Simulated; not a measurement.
**Single-point calculation of NiSi (part 1 of 2)**

The run: single-point calculation of NiSi (slab, 24 atoms in the cell). Method and program: DFT PBE, scalar-relativistic, plane waves, PAW, no spin polarisation.

The structure derives from a Materials Project entry. It belongs to a series of runs on one base structure; here: (1 0 1) slab cut from the bulk. Figures and captions count atoms from 1; the log counts them from 0 in places.

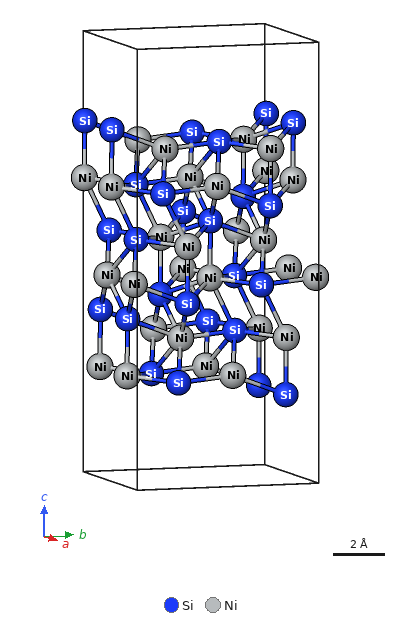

Fig. 1: The input geometry (ball-and-stick view of the 2 × 1 repeat of the cell, with the vacuum cut short, seen slightly off an axis).

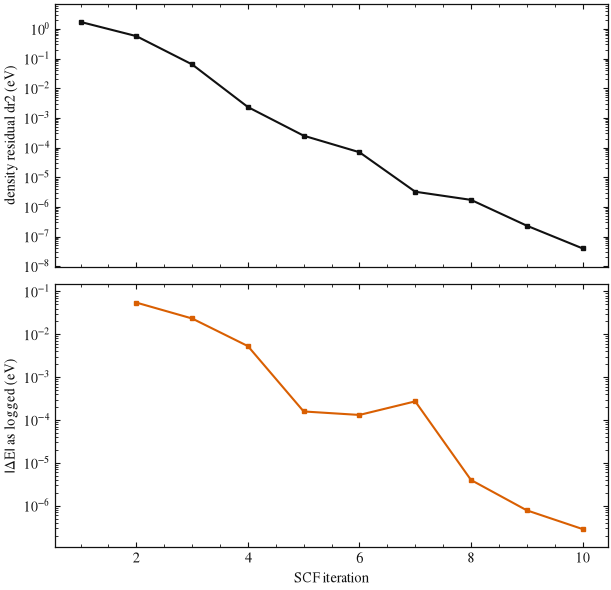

Fig. 2: Convergence of the self-consistent field: density residual dr2 and size of the energy change against the SCF iteration. The residual falls at every step.

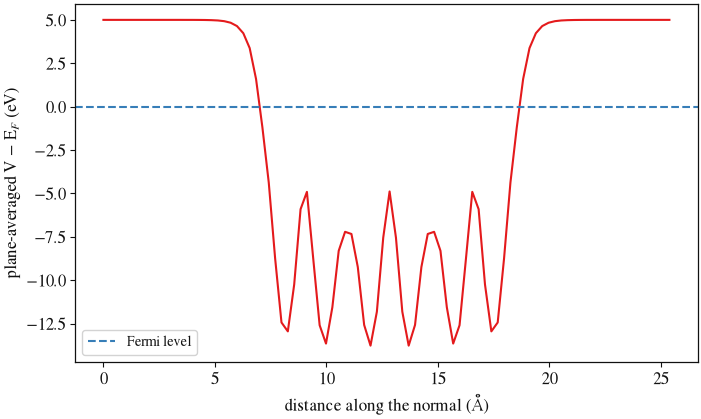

Fig. 3: Plane average of the electrostatic potential energy of an electron across the cell, from the Fermi level. The vacuum level lies 5.01 eV above the Fermi level.

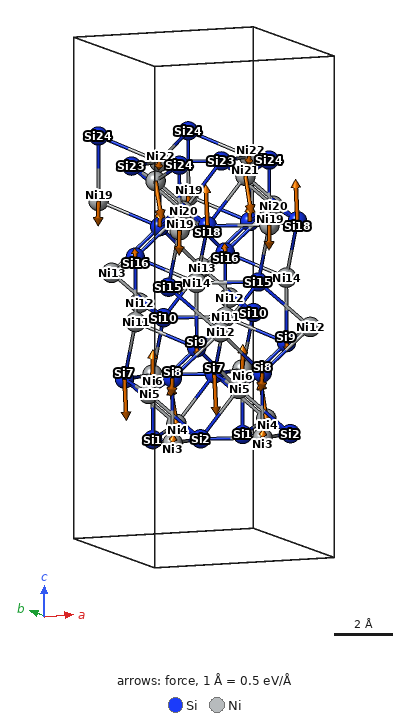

Fig. 4: Forces on the atoms as orange arrows (ball-and-stick view of the 2 × 1 repeat of the cell, with the vacuum cut short, seen slightly off an axis; atoms are numbered from 1 in the order of the input). The largest act on Si7, Si18 (0.74 eV/Å); Ni4, Ni21 (0.71 eV/Å); Ni6, Ni19 (0.46 eV/Å); Si8, Si17 (0.34 eV/Å). The geometry is not a stationary point of this energy.

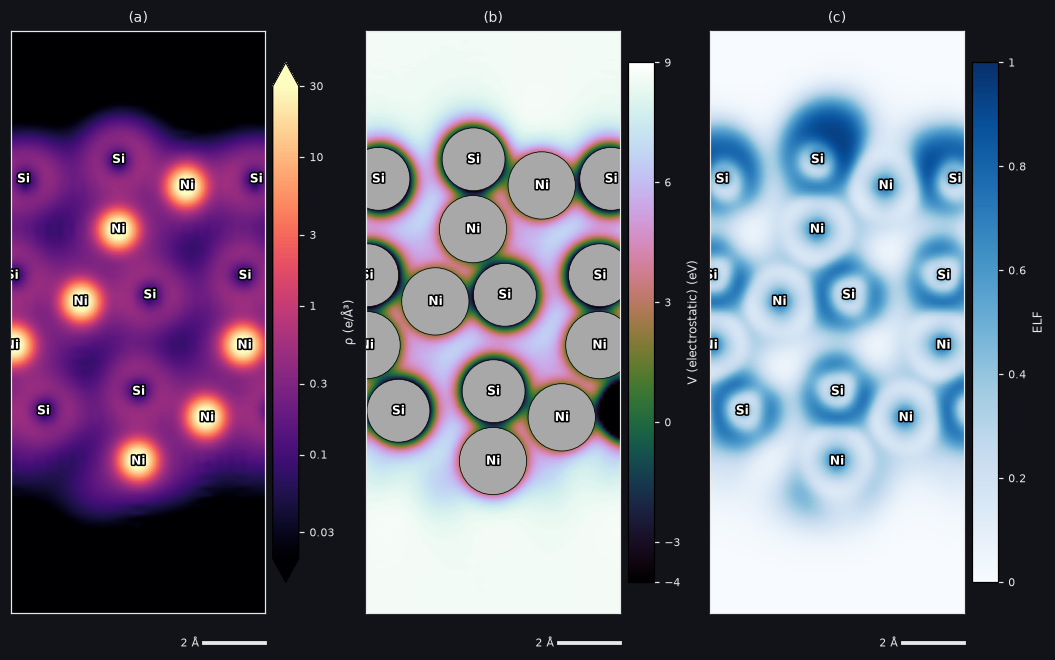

Fig. 5: (a) valence charge density (pseudo); (b) electrostatic potential (local pseudopotential plus Hartree) felt by an electron; (c) ELF on the (100) plane of the calculation cell, a cut from vacuum to vacuum. Grey discs, where drawn, cover atomic cores. Si–Ni (2.29 Å): ρ is about 0.49 e/Å³ halfway; the ELF is about 0.50 at the midpoint. Si–Ni (2.39 Å): ρ at the midpoint is about 0.43 e/Å³; the ELF is about 0.50 at the midpoint. The density dies away to nearly zero in the vacuum. The strong features right at Ni lie inside the PAW spheres (semicore, d or f shells) and say nothing about bonding. The plotted fields are those of the smooth pseudo-waves, so they aren't physical inside the PAW spheres.

These pictures come from the run below.

**Input**
```yaml
crystal:
  lattice:
    - [3.3757621829, 0.0, 0.0]
    - [0.0, 7.6245701446, 0.0]
    - [0.0, 0.0, 25.6756543382]
  atoms:
    - { symbol: Si, position: [0.75, 0.8558614007, 0.2921055059] }
    - { symbol: Si, position: [0.75, 0.2645189474, 0.3169901768] }
    - { symbol: Ni, position: [0.25, 0.0555258592, 0.3229714861] }
    - { symbol: Ni, position: [0.75, 0.5631094652, 0.3254262189] }
    - { symbol: Ni, position: [0.25, 0.3509069927, 0.3787163557] }
    - { symbol: Ni, position: [0.75, 0.8584905988, 0.3811710885] }
    - { symbol: Si, position: [0.25, 0.6494975106, 0.3871523978] }
    - { symbol: Si, position: [0.25, 0.0581550573, 0.4120370687] }
    - { symbol: Si, position: [0.75, 0.3128696297, 0.4400342186] }
    - { symbol: Si, position: [0.75, 0.7215271764, 0.4649188895] }
    - { symbol: Ni, position: [0.25, 0.5125340882, 0.4709001988] }
    - { symbol: Ni, position: [0.75, 0.0201176942, 0.4733549316] }
    - { symbol: Ni, position: [0.25, 0.8079152217, 0.5266450684] }
    - { symbol: Ni, position: [0.75, 0.3154988278, 0.5290998012] }
    - { symbol: Si, position: [0.25, 0.1065057396, 0.5350811105] }
    - { symbol: Si, position: [0.25, 0.5151632862, 0.5599657814] }
    - { symbol: Si, position: [0.75, 0.7698778587, 0.5879629313] }
    - { symbol: Si, position: [0.75, 0.1785354054, 0.6128476022] }
    - { symbol: Ni, position: [0.25, 0.9695423171, 0.6188289115] }
    - { symbol: Ni, position: [0.75, 0.4771259232, 0.6212836443] }
    - { symbol: Ni, position: [0.25, 0.2649234507, 0.6745737811] }
    - { symbol: Ni, position: [0.75, 0.7725070568, 0.6770285139] }
    - { symbol: Si, position: [0.25, 0.5635139686, 0.6830098232] }
    - { symbol: Si, position: [0.25, 0.9721715152, 0.7078944941] }
basis:
  ecutwfc: 420
kpoints:
  mp_grid: { grid: [10, 5, 1] }
hamiltonian:
  xc: pbe
scf:
  occupations: { method: gaussian, width: 0.1 }
output:
  forces: true
  stress: true
  eigenvalues: true
  write_density: true
  write_potential: true
  elf: true
  volumetric_format: npy
efield:
  axis: 3
  dipole_correction: true
  ramp_width: 0.04
```

Launch command:
```bash
dft run input.yaml --threads 4 --pin off --max-ram 8192MiB --backend cpu --events-out ev --progress --plain --runs-dir out
```

**Output**
```
Engine: dft, aarch64-unknown-linux-gnu
Pseudopotentials: kind: paw
Pseudopotential: Si, paw, valence charge 4, recommended cutoff 420 eV (normal), Si.paw
Pseudopotential: Ni, paw, valence charge 18, recommended cutoff 420 eV (normal), Ni.paw
Functional definition: PBE
  parameter kappa = 0.804
  parameter beta = 0.06672455060314922
  exchange = pbe_x(kappa = kappa, mu = beta*pi^2/3)
  correlation = pbe_c(beta = beta)
Crystal: 24 atoms, lattice volume = 660.859 Å³
Basis set: ecut = 420 eV, 12899 PW (Γ), exchange–correlation on 48×108×360 points (8 copies of the dense FFT grid, shifted against one another)
Bands: 159, of which v1, the nominal top of the filled ones, is band 132 counted from 1 (131 counted from 0)
Symmetry: 2 space group operations
k-points: 18 of 50 (time reversal used)
Non-local potential: Si, projectors of the file, l = 0: 2, l = 1: 2, l = 2: 2
Non-local potential: Ni, projectors of the file, l = 0: 3, l = 1: 2, l = 2: 3, l = 3: 1
PAW form: soft (Blöchl's): semilocal exchange-correlation on the pseudo side does not see the compensation charge
PAW one-centre angular grid: Si, 110 points (default); XC on 64 Gauss nodes
PAW one-centre angular grid: Ni, 590 points (default); XC on 64 Gauss nodes
Initial density: superposition of atomic densities (neutral atoms: chi_scale 0, normalization atom), corrected by the library's trained network
Initial wavefunctions: pseudopotential atomic-orbital guess
Functional: x = pbe(κ = 0.804, μ = 0.2195149727645171), c = pbe(β = 0.06672455060314922)
```

Cost: the PBE single point behind this (24 atoms in its input) needed 1.9 min of wall time on 4 threads of Arm Neoverse V2, with a peak memory of 2.9 GiB. The host was shared, so the time is rough. The program was a development build.
